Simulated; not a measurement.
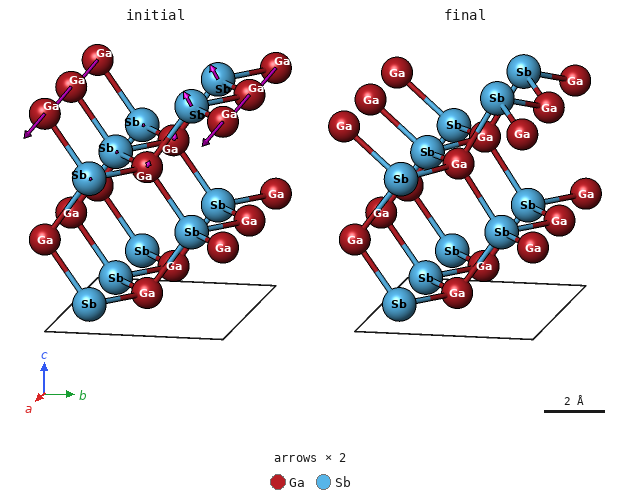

The structure of a slab of composition GaSb (cut from the F-43m phase) before (left) and after (right) a constrained relaxation, at one scale. The purple arrows give the displacements, magnified 2 times.

The picture is a ball-and-stick view of the 2 × 1 repeat of the cell, outlined in the plane, without the vacuum, seen slightly off an axis.

Case: clean slab, lower half held. The slab is the (1 1 0) face of GaSb. 4 atoms are held fixed.

Method: DFT PBEsol, scalar-relativistic, plane waves, PAW.

Input file:
```yaml
crystal:
  lattice:
    - [4.321290898, 0.0, 0.0]
    - [0.0, 6.1112281949, 0.0]
    - [0.0, 0.0, 23.481936347]
  atoms:
    - { symbol: Ga, position: [0.5, 0.5, 0.3619803697] }
    - { symbol: Sb, position: [0.0, 0.25, 0.3619803697] }
    - { symbol: Ga, position: [0.0, 0.0, 0.4539934566] }
    - { symbol: Sb, position: [0.5, 0.75, 0.4539934566] }
    - { symbol: Ga, position: [0.5, 0.5, 0.5460065434] }
    - { symbol: Sb, position: [0.0, 0.25, 0.5460065434] }
    - { symbol: Ga, position: [0.0, 0.0, 0.6380196303] }
    - { symbol: Sb, position: [0.5, 0.75, 0.6380196303] }
basis:
  ecutwfc: 420
kpoints:
  mp_grid: { grid: [7, 5, 1] }
hamiltonian:
  xc: pbesol
scf:
  occupations: { method: gaussian, width: 0.1 }
output:
  forces: true
  eigenvalues: true
  write_density: true
  write_potential: true
  elf: true
  volumetric_format: npy
relax:
  adjacent_minimum: "off"
  f_tol: 0.03
  max_steps: 70
  constraints: [{ sites: [0, 1, 2, 3] }]
efield:
  axis: 3
  dipole_correction: true
  ramp_width: 0.04
```

Command:
```bash
dft run input.yaml --threads 4 --pin off --max-ram 10240MiB --backend cpu --events-out ev --progress --plain --runs-dir out
```

> What changed between the two?

The energy falls by 0.457 eV per cell of the calculation in 4 geometry steps. The largest force component left free by the constraints goes from 0.89 to 0.017 eV/Å. The largest move is that of Ga7, 0.58 Å at 39° to the normal (−c side). By element the largest moves are Ga 0.58 Å, Sb 0.30 Å. The lattice vectors keep their values. Some distances before and after: Sb4–Ga5 2.646 → 2.723 Å, Sb6–Ga7 2.646 → 2.606 Å, Ga3–Sb6 2.646 → 2.667 Å, Ga7–Sb8 2.646 → 2.626 Å. Among the angles between lasting bonds that change: Ga5–Sb8–Ga7 109.5° → 90.8°, Ga3–Sb6–Ga7 109.5° → 95.0°, Sb6–Ga7–Sb8 109.5° → 123.7°. The run took 36 s on 4 threads of Intel(R) Xeon(R) 6975P-C (Granite Rapids) (shared host), peak memory 1.5 GiB.
